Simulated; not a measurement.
GaGe₇Sb₈Te₂₀ (charge −1): single-point calculation (part 2 of 2)

GaGe₇Sb₈Te₂₀ (defect cell, 36 atoms in the cell, total charge −1); DFT PBE, scalar-relativistic, plane waves, PAW, spin-polarised; cutoff 420 eV, 1×1×1 k-mesh, Gaussian smearing of 0.05 eV, collinear spins. The structure derives from a Materials Project entry.

**Output, continued**
```
  k-point 0 ↑: bands = ["-28.8610", "-28.8359", "-28.8201", "-28.7802", "-28.7677", "-28.7533", "-28.7523", "-28.7328", "-28.7309", "-28.7248", ... 122 levels left out ..., "-21.0211", "-21.0196", "-21.0101", "-20.7735", "-20.7707", "-20.6688", "-20.6433", "-20.6165", "-16.5809", "-16.5752", "-16.5739", "-16.5679", "-16.5666", "-16.5415", "-16.5315", "-16.5245", "-16.5184", "-16.5093", "-16.4851", "-16.4758", "-16.4522", "-16.4465", "-16.4346", "-16.3983", "-16.3880", "-16.3851", "-16.3768", "-16.3752", "-16.3681",
      "-16.3638", "-16.3610", "-16.3569", "-16.3495", "-16.3129", "-16.3052", "-16.2871", "-16.2751", "-16.2751", "-16.2702", "-16.2661", "-16.2449", "-16.2276", "-16.2182", "-6.9505", "-6.9164", "-6.9082", "-6.8829", "-6.8540", "-4.7145", "-4.0940", "-3.9308", "-3.7636", "-3.6742", "-3.5856", "-3.5466", "-3.3369", "-3.0272", "-2.9822", "-2.9619", "-2.8954", "-2.8462", "-2.8087", "-2.7499", "-2.6905", "-2.5549", "-2.5306", "-2.4953", "-2.3390", "-1.0652",
      "-0.8697", "-0.8364", "-0.7633", "-0.6354", "-0.5181", "-0.2371", "-0.0472", "0.2638", "0.3773", "0.5550", "0.6607", "1.0110", "1.0396", "1.6816", "2.2900", "3.1087", "3.4193", "3.6565", "3.7681", "3.8707", "3.9221", "4.1416", "4.1830", "4.2892", "4.3279", "4.4122", "4.5138", "4.5636", "4.6261", "4.7062", "4.7346", "4.8025", "4.8330", "4.8792", "4.9534", "5.1162", "5.1298", "5.2082", "5.2763", "5.3184",
      "5.4158", "5.4623", "5.4821", "5.7077", "5.8470", "5.8643", "5.9372", "5.9562", "6.0369", "6.1776", "6.1964", "6.2710", "6.3183", "6.3952", "6.5615", "6.6904", "6.7619", "6.8337", "6.8699", "6.9249", "7.0014", "7.0494", "7.0521", "7.1113", "7.1750", "7.2262", "7.2851", "7.4266", "7.4326", "7.4925", "7.6133", "7.6763", "7.8090", "7.8632", "8.4636", "8.7568", "8.8551", "8.9590", "9.0700", "9.3253",
      "9.4124", "9.5168", "9.5571", "9.6032", "9.6221", "9.7279", "9.8305", "9.8962", "9.9690", "10.0992", "10.2512", "10.2552", "10.3195", "10.3654", "10.5422", "10.5685", "10.7017", "10.8134", "10.9485", "10.9714", "11.0492", "11.1031", "11.1898", "11.3531", "11.4057", "11.4593", "11.5237", "11.5733", "11.6396", "11.7164", "11.8248", "11.8525", "11.9560", "12.0404", "12.1186", "12.2633", "12.3176", "12.3734", "12.5614", "12.6907",
      "12.7875", "12.9099", "13.0629", "13.1653", "13.2762", "13.3051", "13.3973", "13.4817", "13.5513", "13.6763", "13.7061"]
  k-point 0 ↓: bands = ["-28.8610", "-28.8359", "-28.8201", "-28.7802", "-28.7677", "-28.7534", "-28.7523", "-28.7328", "-28.7309", "-28.7248", ... 122 levels left out ..., "-21.0211", "-21.0196", "-21.0101", "-20.7735", "-20.7707", "-20.6688", "-20.6433", "-20.6165", "-16.5809", "-16.5752", "-16.5739", "-16.5679", "-16.5666", "-16.5415", "-16.5315", "-16.5245", "-16.5184", "-16.5093", "-16.4851", "-16.4758", "-16.4522", "-16.4465", "-16.4346", "-16.3983", "-16.3880", "-16.3851", "-16.3768", "-16.3752", "-16.3681",
      "-16.3638", "-16.3610", "-16.3569", "-16.3495", "-16.3129", "-16.3051", "-16.2871", "-16.2751", "-16.2751", "-16.2702", "-16.2661", "-16.2449", "-16.2276", "-16.2182", "-6.9505", "-6.9164", "-6.9082", "-6.8829", "-6.8540", "-4.7145", "-4.0940", "-3.9308", "-3.7636", "-3.6742", "-3.5856", "-3.5466", "-3.3369", "-3.0272", "-2.9822", "-2.9619", "-2.8954", "-2.8462", "-2.8087", "-2.7499", "-2.6905", "-2.5549", "-2.5306", "-2.4953", "-2.3390", "-1.0652",
      "-0.8696", "-0.8364", "-0.7633", "-0.6354", "-0.5181", "-0.2371", "-0.0472", "0.2638", "0.3773", "0.5550", "0.6607", "1.0110", "1.0396", "1.6816", "2.2900", "3.1087", "3.4193", "3.6565", "3.7681", "3.8708", "3.9221", "4.1416", "4.1830", "4.2892", "4.3279", "4.4122", "4.5138", "4.5636", "4.6261", "4.7062", "4.7346", "4.8025", "4.8330", "4.8792", "4.9534", "5.1162", "5.1298", "5.2082", "5.2763", "5.3184",
      "5.4158", "5.4623", "5.4821", "5.7077", "5.8470", "5.8643", "5.9372", "5.9562", "6.0369", "6.1776", "6.1964", "6.2710", "6.3183", "6.3952", "6.5615", "6.6904", "6.7619", "6.8337", "6.8699", "6.9249", "7.0014", "7.0494", "7.0521", "7.1113", "7.1750", "7.2262", "7.2851", "7.4266", "7.4326", "7.4925", "7.6133", "7.6763", "7.8090", "7.8632", "8.4636", "8.7568", "8.8551", "8.9590", "9.0700", "9.3253",
      "9.4124", "9.5168", "9.5571", "9.6032", "9.6221", "9.7279", "9.8305", "9.8962", "9.9690", "10.0992", "10.2512", "10.2552", "10.3195", "10.3654", "10.5422", "10.5685", "10.7017", "10.8134", "10.9485", "10.9714", "11.0492", "11.1031", "11.1898", "11.3531", "11.4057", "11.4593", "11.5237", "11.5733", "11.6396", "11.7164", "11.8248", "11.8525", "11.9560", "12.0404", "12.1186", "12.2633", "12.3176", "12.3734", "12.5614", "12.6907",
      "12.7875", "12.9099", "13.0629", "13.1653", "13.2762", "13.3051", "13.3973", "13.4817", "13.5513", "13.6763", "13.7061"]
--- Löwdin populations: 36 sites ---
  site symbol       q [e]    m [muB]
     0     Ga     13.2426     0.0000
     1     Ge     14.1303     0.0000
     2     Ge     14.1252     0.0000
     3     Ge     14.1198     0.0000
     4     Ge     14.1339     0.0000
     5     Ge     14.1505     0.0000
     6     Ge     14.1278     0.0000
     7     Ge     14.1014     0.0000
     8     Sb     14.7972    -0.0000
     9     Sb     14.8092     0.0000
    10     Sb     14.7887     0.0000
    11     Sb     14.7409     0.0000
    12     Sb     14.8990    -0.0000
    13     Sb     14.8073     0.0000
    14     Sb     14.7704     0.0000
    15     Sb     14.7831     0.0000
    16     Te     16.0160    -0.0000
    17     Te     16.0175     0.0000
    18     Te     16.0289    -0.0000
    19     Te     16.0314    -0.0000
    20     Te     16.0487    -0.0000
    21     Te     16.1107    -0.0000
    22     Te     16.1369    -0.0000
    23     Te     16.1587    -0.0000
    24     Te     15.9306    -0.0000
    25     Te     15.9196    -0.0000
    26     Te     15.9745    -0.0000
    27     Te     15.8825    -0.0000
    28     Te     15.9791    -0.0000
    29     Te     15.9603    -0.0000
    30     Te     15.9350    -0.0000
    31     Te     15.9463    -0.0000
    32     Te     15.9848    -0.0000
    33     Te     16.0036     0.0000
    34     Te     15.9534    -0.0000
    35     Te     15.9956     0.0000
  spilling = 0.002643 (of n_electrons = 552.000000)
--- Bader charges: 36 sites ---
  site symbol  charge [e]  shift [e]    m [muB]
     0     Ga      0.5410     0.0005     0.0000
     1     Ge      0.3588     0.0000     0.0000
     2     Ge      0.3610     0.0002     0.0000
     3     Ge      0.3661     0.0001     0.0000
     4     Ge      0.3396     0.0001     0.0000
     5     Ge      0.3033     0.0001     0.0000
     6     Ge      0.3389     0.0000     0.0000
     7     Ge      0.3489     0.0000     0.0000
     8     Sb      0.4400     0.0000     0.0000
     9     Sb      0.4326     0.0000     0.0000
    10     Sb      0.4526     0.0000     0.0000
    11     Sb      0.5124     0.0000     0.0000
    12     Sb      0.2685     0.0000     0.0000
    13     Sb      0.4207     0.0000     0.0000
    14     Sb      0.4170     0.0000     0.0000
    15     Sb      0.4093     0.0000     0.0000
    16     Te     -0.3356     0.0000     0.0000
    17     Te     -0.3683     0.0001     0.0000
    18     Te     -0.3813     0.0000     0.0000
    19     Te     -0.3545     0.0000     0.0000
    20     Te     -0.4216     0.0001     0.0000
    21     Te     -0.4219     0.0000     0.0000
    22     Te     -0.4459     0.0000     0.0000
    23     Te     -0.4336     0.0000     0.0000
    24     Te     -0.3438     0.0001     0.0000
    25     Te     -0.3563     0.0001     0.0000
    26     Te     -0.3650     0.0000     0.0000
    27     Te     -0.3864     0.0002     0.0000
    28     Te     -0.3524     0.0000     0.0000
    29     Te     -0.3024     0.0000     0.0000
    30     Te     -0.2255     0.0000     0.0000
    31     Te     -0.2794     0.0000     0.0000
    32     Te     -0.3743     0.0002     0.0000
    33     Te     -0.3951     0.0001     0.0000
    34     Te     -0.4028     0.0001     0.0000
    35     Te     -0.3645     0.0000     0.0000
  estimated error of the sums over rays = 4.3e-4 e
```

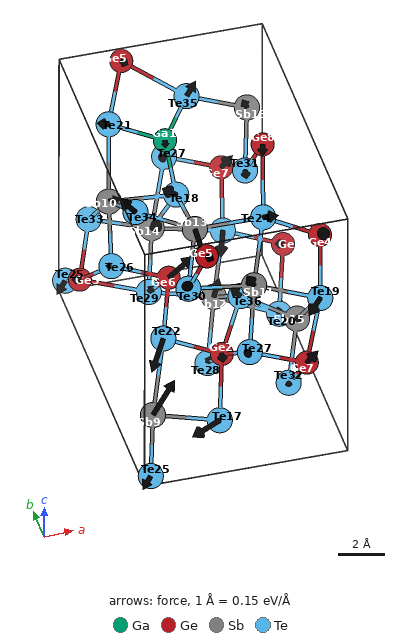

Figure 1. Forces on the atoms as black arrows (ball-and-stick view of the cell of the calculation, seen at an oblique angle; atoms are numbered from 1 in the order of the input); the smallest are left out. The largest act on Sb9 (0.28 eV/Å); Te17 (0.25 eV/Å); Te22 (0.25 eV/Å); Ge6 (0.23 eV/Å), among others. 

The run was set up as follows.

**Input file**
```yaml
crystal:
  lattice:
    - [6.847295, 0.0, 6.847609]
    - [-6.830977, 6.132012, 6.847609]
    - [-6.830977, -6.132012, 6.847609]
  atoms:
    - { symbol: Ga, position: [0.3925247797, 0.6946277699, 0.8473613859], spin: 0.2 }
    - { symbol: Ge, position: [0.4877399561, 0.2539059571, 0.2821884339] }
    - { symbol: Ge, position: [1.0039103481, 0.7644551894, 0.2466015235] }
    - { symbol: Ge, position: [0.9714496295, 0.2573184453, 0.7185106719] }
    - { symbol: Ge, position: [0.3016434751, 0.9888666636, 0.9556082415] }
    - { symbol: Ge, position: [0.3167643113, 0.4691565061, 0.4560113738] }
    - { symbol: Ge, position: [0.7923196715, 0.9848531944, 0.4245275315] }
    - { symbol: Ge, position: [0.7835872745, 0.4820431491, 0.9491487544] }
    - { symbol: Sb, position: [0.1194000353, 0.183602902, 0.1344068533] }
    - { symbol: Sb, position: [0.1026551574, 0.6613755934, 0.6556179044] }
    - { symbol: Sb, position: [0.5962296319, 0.137378268, 0.6600171024] }
    - { symbol: Sb, position: [0.6179482193, 0.6557863013, 0.1697241074] }
    - { symbol: Sb, position: [0.3923894616, 0.3440784437, 0.7599201115], spin: 0.08 }
    - { symbol: Sb, position: [0.3994947462, 0.8643548202, 0.3241330232] }
    - { symbol: Sb, position: [0.8901921073, 0.3318613407, 0.3068078312] }
    - { symbol: Sb, position: [0.8513141472, 0.8255699854, 0.8081052106] }
    - { symbol: Te, position: [0.4265108486, 0.1323868318, 0.1076543396] }
    - { symbol: Te, position: [0.4289561285, 0.6488400056, 0.6458095661] }
    - { symbol: Te, position: [0.9044869227, 0.0950118403, 0.5933676458] }
    - { symbol: Te, position: [0.9169392428, 0.603230802, 0.0948388812] }
    - { symbol: Te, position: [0.1645211808, 0.8111734929, 0.853442789], spin: 0.2 }
    - { symbol: Te, position: [0.2260585485, 0.3167447728, 0.3360503982] }
    - { symbol: Te, position: [0.7255866673, 0.8072352533, 0.311391903] }
    - { symbol: Te, position: [0.7114548149, 0.3039780358, 0.7954822635] }
    - { symbol: Te, position: [0.035269204, 1.0095951491, 1.0305252644] }
    - { symbol: Te, position: [0.049326489, 0.5042848282, 0.5175545904] }
    - { symbol: Te, position: [0.5221027673, 1.0100975956, 0.4905134269], spin: 0.2 }
    - { symbol: Te, position: [0.5187575146, 0.4936233203, 1.0360464569], spin: 0.2 }
    - { symbol: Te, position: [0.3115778465, 0.6889519339, 0.2097825626] }
    - { symbol: Te, position: [0.2754148663, 0.1420370664, 0.6907620505] }
    - { symbol: Te, position: [0.773684308, 0.6633872401, 0.684852664], spin: 0.2 }
    - { symbol: Te, position: [0.786670881, 0.1829065125, 0.1714539361] }
    - { symbol: Te, position: [0.0974882725, 0.8835863992, 0.3931199023] }
    - { symbol: Te, position: [0.1079304702, 0.3636986274, 0.8607187009] }
    - { symbol: Te, position: [0.5669936881, 0.856531825, 0.8746566994], spin: 0.2 }
    - { symbol: Te, position: [0.6339270701, 0.3829893209, 0.4006862962] }
magnetization:
  spin_polarized: true
total_charge: -1
basis:
  ecutwfc: 420
  fft_grid_basis: typed
kpoints:
  mp_grid: { grid: [1, 1, 1] }
hamiltonian:
  xc: pbe
  pseudopotentials: { kind: paw }
scf:
  occupations: { method: gaussian, width: 0.05 }
output:
  forces: true
  stress: false
  eigenvalues: true
  bader: true
  write_density: true
  volumetric_format: npy
  populations: true
```

Launched with:
```bash
dft run input.yaml --threads 8 --pin off --max-ram 16384MiB --backend cpu --events-out ev --progress --plain --runs-dir out
```

**Key numbers**

| quantity | value |
| --- | --- |
| outcome | converged |
| electrons treated | 552 |
| free energy | −225317.3460 eV |
| Fermi energy | 8.610 eV |
| gap on the k-point mesh | 0.29 eV |
| net moment of the cell | 0.00 μB |
| integrated absolute moment | 0.00 μB |
| largest force (length of the vector) | 0.278 eV/Å |
| hardware | 8 threads of Arm Neoverse V2, 24 GiB of memory available, shared host |
| wall time | 42 s (CPU time 5.4 min) |
| peak memory | 2.4 GiB |

Warnings of the run: starting moments were lost or changed. The cell is charged and computed with a neutralising background, so its energy and pressure depend on the cell and aren't those of a real crystal. The mesh needn't hold the band edges, so the true gap of this method can differ. The k-point mesh may be coarse for a cell of this size, so the results may not be converged.
